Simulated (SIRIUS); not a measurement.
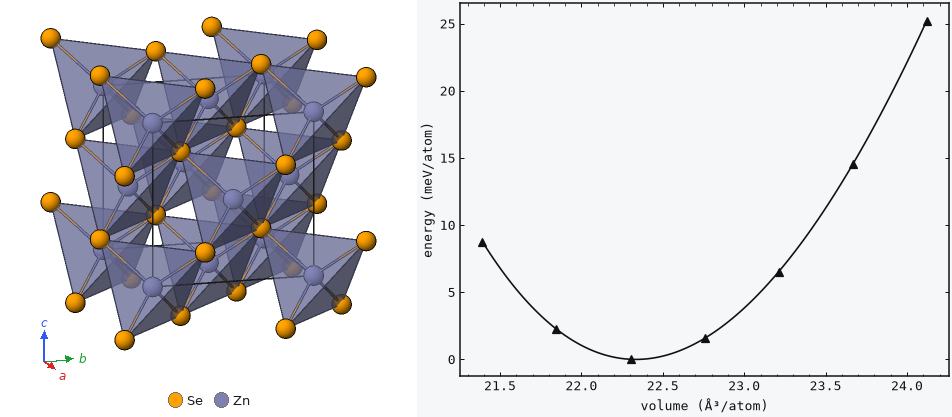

The picture above shows the energy against volume for ZnSe, space group F-43m (No. 216). The conventional cell is drawn beside the plot.

Starting cell:
```
Se Zn
1.0
     0.00000    2.83380    2.83380
     2.83380    0.00000    2.83380
     2.83380    2.83380    0.00000
Se Zn
1 1
Direct
  0.75000 0.75000 0.75000
  0.00000 0.00000 0.00000
```

Calculation (SIRIUS 7.12.0): plane-wave DFT, no spin polarisation; energies at scaled volumes of the given cell, shape and fractions fixed, counted from the fit's minimum, third-order Birch-Murnaghan fit. Level: PBEsol.

```json
{"setting": "k mesh", "value": "8×8×8"}
{"setting": "occupations", "value": "Fermi–Dirac"}
{"setting": "smearing width", "value": "0.05 eV"}
{"setting": "potentials", "value": "dojo sr pbesol 0.4.1 standard"}
{"setting": "wave cutoff", "value": "1177 eV"}
{"setting": "density cutoff", "value": "4707 eV"}
```

This calculation gives: equilibrium volume 22.33 Å³/atom and bulk modulus 65.2 GPa.

Now Zn is replaced by Be on all its sites, which gives BeSe in the same structure. The second calculation uses wave cutoff 1202.199 eV and k mesh 9×9×9. What happens?

The equilibrium volume falls from 22.33 to 16.88 Å³/atom (−24 %) and the bulk modulus rises from 65.2 to 79.7 GPa (+22 %).

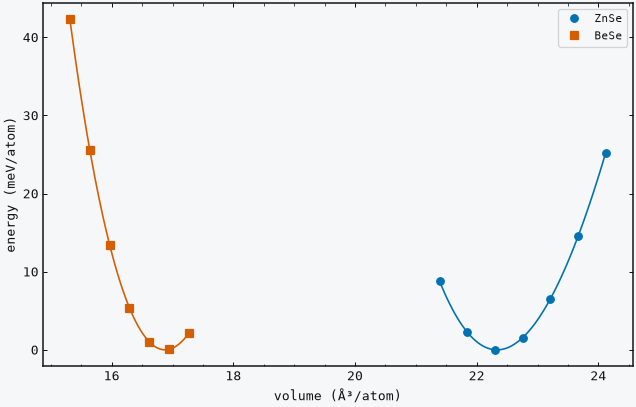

The two results together.

V0 and the bulk modulus come from third-order Birch–Murnaghan fits.

Of two timed runs behind this (PBEsol equation of state; inputs of 2 atoms), the shorter took 4.6 min of wall time and the longer 5.2 min, on one thread of Arm Neoverse V2 or Intel Xeon Platinum 8488C (Sapphire Rapids). The hosts were shared with other jobs.
